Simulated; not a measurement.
# LaMgNi4: what the electrons do

Space group F-43m; the calculation finds a residual pressure of about −2 GPa at this fixed cell; computed without spin polarisation. The cell comes from a database of computed structures, not from a measurement.

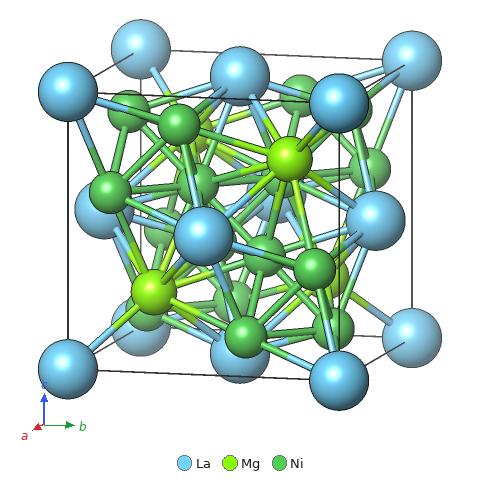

The conventional cell.

The calculation's input:

```
crystal:
  lattice:
    - [0.0, 3.5366854507, 3.5366854507]
    - [3.5366854507, 0.0, 3.5366854507]
    - [3.5366854507, 3.5366854507, 0.0]
  atoms:
    - { symbol: La, position: [0.0, 0.0, 0.0] }
    - { symbol: Mg, position: [0.25, 0.25, 0.25] }
    - { symbol: Ni, position: [0.62321954, 0.62321954, 0.62321954] }
    - { symbol: Ni, position: [0.62321954, 0.62321954, 0.13034139] }
    - { symbol: Ni, position: [0.13034139, 0.62321954, 0.62321954] }
    - { symbol: Ni, position: [0.62321954, 0.13034139, 0.62321954] }
basis:
  ecutwfc: 420
  fft_grid_basis: typed
kpoints:
  mp_grid: { grid: [8, 8, 8] }
hamiltonian:
  xc: pbesol
  pseudopotentials: { kind: paw }
scf:
  occupations: { method: gaussian, width: 0.05 }
output:
  forces: true
  stress: true
  eigenvalues: true
  bader: true
  write_density: true
  volumetric_format: npy
  elf: true
```

Command:

```sh
dft run input.yaml --threads 2 --pin off --max-ram 4096MiB --backend cpu --events-out ev --progress --plain --runs-dir out
```

The picture shows the conventional cell (a = 7.07 Å, b = 7.07 Å, c = 7.07 Å, α = 90.00°, β = 90.00°, γ = 90.00°).

Computed with DFT PBEsol, scalar-relativistic, plane waves, PAW.

Core electrons are frozen (PAW), so the maps are meaningful between the atoms, not at the nuclei.

Part 1: Bonding charge

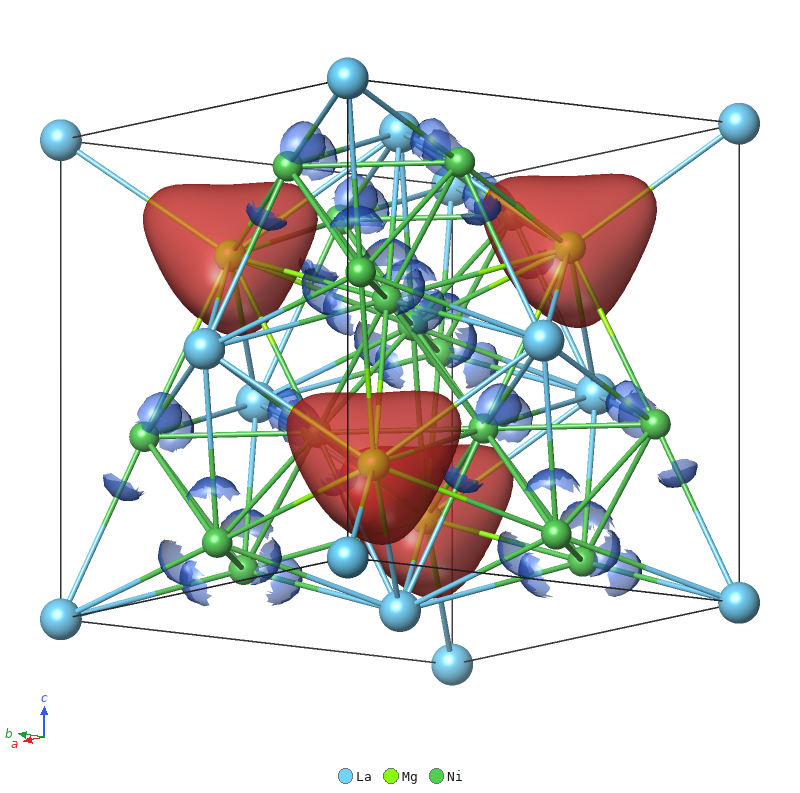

Deformation density (self-consistent density less superposed neutral spherical atoms): blue surfaces at +0.03 and red ones at −0.03 e/Å³, in the conventional cell seen at an oblique angle (the regions close to the nuclei are left out). Cores are masked to 1.0 Å (La), 0.9 Å (Mg) and 0.8 Å (Ni).

Q: Read the map: where is density gained and where lost?

A: Ni–Ni (2.47 Å): Δρ is +0.02 e/Å³ at the midpoint.
Mg–Ni (2.93 Å): Δρ is −0.007 e/Å³ at the midpoint.
La–Ni (2.94 Å): Δρ is +0.006 e/Å³ at the midpoint.
La–Mg (3.06 Å): Δρ is −0.03 e/Å³ at the midpoint.
Over the whole cell, outside the masked cores, the largest gain lies at the edge of the masked core of Ni, and the largest loss, 0.05 e/Å³, lies 1.0 Å from a magnesium nucleus.
The rearranged charge, half the integral of |Δρ|, is about 0.12 e an atom.
Bader charges: La +1.02, Mg +1.45 and Ni −0.62 e. Among metals such charges hang on how the charge between the atoms is shared out.

Part 2: States by energy

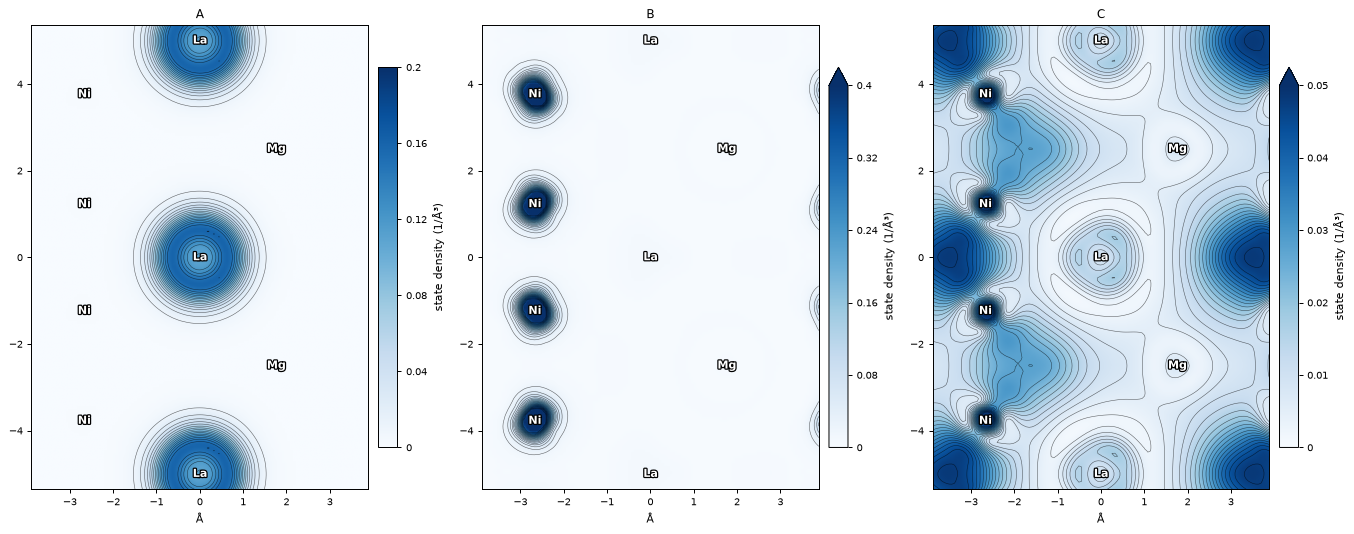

LaMgNi4: densities of the states in three energy windows, on the (011) plane of the conventional cell.

Q: The windows, about the Fermi level, are −15.65 to −15.39 eV, −7.2 to −4.8 eV and −0.25 to +0.25 eV. Which panel shows which?

A: Panel A: −15.65 to −15.39 eV, a separate group of bands (semicore or deep states), mainly La 5p (95 %).
Panel B: −0.25 to +0.25 eV, the states at the Fermi level, mainly Ni 3d (80 %).
Panel C: −7.2 to −4.8 eV, the lower third of the occupied valence band, mainly Ni 4s (60 %), La 6s (15 %) and Ni 3d (10 %).
The characters are Löwdin shares on a minimal set of atomic orbitals.

Part 3: Change of volume

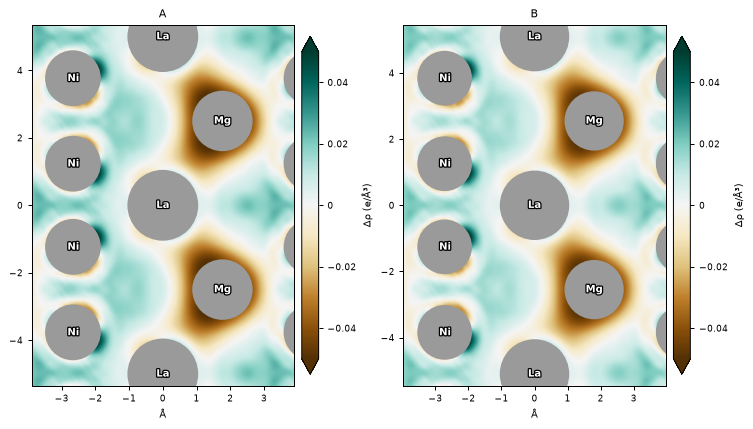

LaMgNi4: deformation density on the (011) plane of the conventional cell at two volumes, with the same fractional coordinates and one colour scale. Grey discs cover the cores. Panel B has 106 % of the volume of panel A.

Q: How do bonds, bonding charge and pressure respond to this change of volume?

A: From A to B, Ni–Ni goes from 2.47 to 2.51 Å, and Δρ at its midpoint from +0.02 to +0.018 e/Å³. From A to B, Mg–Ni goes from 2.93 to 2.99 Å, and Δρ at its midpoint from −0.007 to −0.006 e/Å³. From A to B, La–Ni goes from 2.94 to 2.99 Å, and Δρ at its midpoint from +0.006 to about zero e/Å³. The pressure is −2.3 GPa in A and −8.1 GPa in B. The rearranged charge is 0.12 e an atom in A and 0.12 e in B.

Part 4: Moving an atom

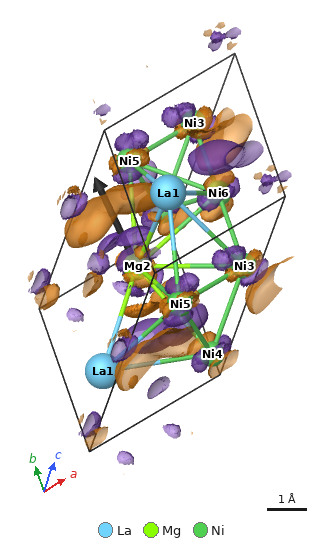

*Mg2 was moved by 0.15 Å along [−1 1 1] in the axes of the cell drawn (arrow, not to scale). Change of the density less the rigid motion of the neutral atom's own density: orange surfaces at +0.003 and purple ones at −0.003 e/Å³, in the cell of the calculation (origin moved) seen at an oblique angle.*

Q: How do the electrons respond beyond following the atom?

A: About 0.06 e is rearranged in the cell. Outside the cores the largest gain, 0.007 e/Å³, lies 0.9 Å from a nickel nucleus, and the largest loss, 0.006 e/Å³, lies 1.0 Å from a nickel nucleus.

Q: How much does the computed force on the atom change?

A: The force on it changes by 0.67 eV/Å along the move, against it: a stiffness of about 4.4 eV/Å² for this sublattice shift.

Part 5: Putting it together

The two pressures give a mean stiffness −ΔP/Δln V of about 100 GPa over this range, with the atoms held at their fractional positions.

Cost: 4 timed runs behind this (inputs of 6 atoms) took 26 to 89 s of wall time each, on 2 threads of Arm Neoverse N1. The hosts were shared, so the times are rough. The program was a development build.
